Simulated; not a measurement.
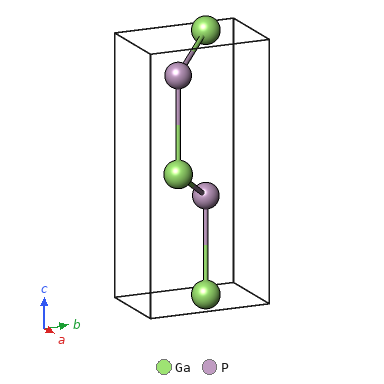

System: GaP, space group P6_3mc (No. 186). The picture shows the cell.

Input file:
```
crystal:
  lattice:
    - [3.8817260244, 2.9e-09, 0.0]
    - [-1.9408630147, 3.3616733462, 0.0]
    - [0.0, 0.0, 6.3950696569]
  atoms:
    - { symbol: Ga, position: [0.6666666667, 0.3333333333, 0.4999540218] }
    - { symbol: Ga, position: [0.3333333333, 0.6666666667, -4.59782e-05] }
    - { symbol: P, position: [0.6666666667, 0.3333333333, 0.8740459882] }
    - { symbol: P, position: [0.3333333333, 0.6666666667, 0.3740459882] }
basis:
  ecutwfc: 420
kpoints:
  mp_grid: { grid: [12, 12, 4] }
hamiltonian:
  xc: pbe
scf:
  occupations: { method: fixed }
output:
  forces: true
  stress: true
  eigenvalues: true
  polarization: {}
elastic:
  mode: relaxed_ion
  stencil: two_point
```

Command:
```bash
dft run input.yaml --threads 1 --pin off --max-ram 2560MiB --backend cpu --events-out ev --progress --plain --runs-dir out
```

Method: proper piezoelectric stress tensor of an insulator from Berry phases at small strains, Voigt columns xx yy zz yz xz xy, Cartesian axes of the cell vectors; plane waves with PAW datasets, Γ-centred k mesh. Level: PBE, no spin polarisation.

| setting | value |
| --- | --- |
| wave cutoff | 420 eV |
| k mesh | 12×12×4 |
| occupations | fixed |
| pressure | 0 GPa |
| ions | relaxed |
| strain amplitude | 0.002 |

Describe the result: the piezoelectric tensor e in Voigt notation.

The largest component is e33 = −0.258 C/m². Five components exceed 1 % of the largest: e15 = 0.045, e24 = 0.045, e31 = 0.052, e32 = 0.052, e33 = −0.258 C/m².

|  | xx | yy | zz | yz | xz | xy |
| --- | --- | --- | --- | --- | --- | --- |
| x | 0.000 | 0.000 | 0.000 | 0.000 | 0.045 | 0.000 |
| y | 0.000 | 0.000 | 0.000 | 0.045 | 0.000 | 0.000 |
| z | 0.052 | 0.052 | −0.258 | 0.000 | 0.000 | 0.000 |

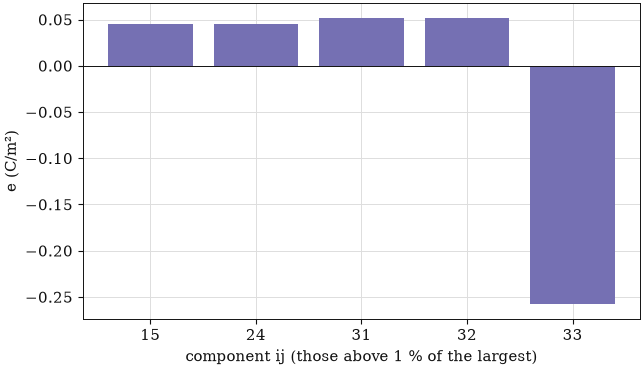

Timing: the PBE elastic-constant run behind this (4 atoms in its input) took 25 min of wall time on one thread of AMD EPYC (Zen 3), with a peak memory of 0.7 GiB. The host was shared, so the time is rough. The program was a development build.
